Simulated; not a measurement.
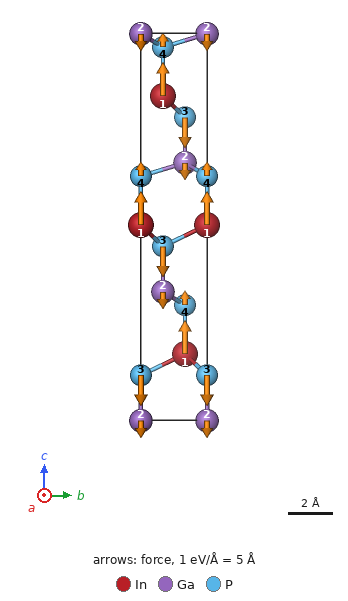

Starting geometry of solid InGaP2 (set up in R3m) with the computed forces as orange arrows. A ball-and-stick model of the conventional cell (3 times the calculation's cell), seen along the a axis. Lengths and directions refer to the drawn axes.

Case: relaxed at 90 GPa.

Method: DFT PBE, scalar-relativistic, plane waves, PAW. Settings: plane-wave cutoff 420 eV; k-point mesh 12 × 12 × 12; occupations gaussian; smearing width 0.02 eV; target pressure 90 GPa; no spin polarisation; cell and atoms relaxed; force threshold 0.008 eV/Å; at most 50 steps.

### Is this structure relaxed? If not, where do the atoms go?

It isn't relaxed: the largest force vector, on In1, is 0.31 eV/Å. The final displacements have little in common with the starting forces (cosine between the two patterns 0.19). The energy rises by 769 meV per atom in 25 accepted moves (29 points after the start). With the target pressure of 90 GPa, the enthalpy E + pV changes by −1122 meV per atom. The largest force component goes from 0.31 to 0.001 eV/Å. The pressure goes from 73.14 to 90.01 GPa. The line search rejected the trial steps at points 17, 20 of the run, counted from 0. The SCF was repeated twice at an unchanged geometry on a basis and grid sized afresh for the cell, which shifted the energy by 192 meV per atom at most. The largest moves relative to the cell, 0.54 Å, are those of Ga2 and P4. P4 goes along −c. Largest moves by element: P 0.54 Å, Ga 0.53 Å, In 0.41 Å. The drawn cell changes as follows: a = b 3.475 → 2.497 Å (−28.2 %), c 17.613 → 26.639 Å (+51.2 %); the volume changes by −21.9 %. Among the contacts that change: Ga2–Ga2 3.475 → 2.497 Å, P3–P3 3.475 → 2.497 Å, In1–In1 3.475 → 2.497 Å, In1–P3 2.227 → 2.702 Å. Bond angles that change, for instance: Ga2–P4–Ga2 112.0° → 61.1°, P4–Ga2–P4 112.0° → 61.1°, In1–P3–In1 102.6° → 55.0°. The space group stays R3m (No. 160). Cost: 4.5 min on 1 thread of AMD EPYC 9R45 96-Core Processor (Zen 5), on a shared host, peak memory 0.64 GiB.
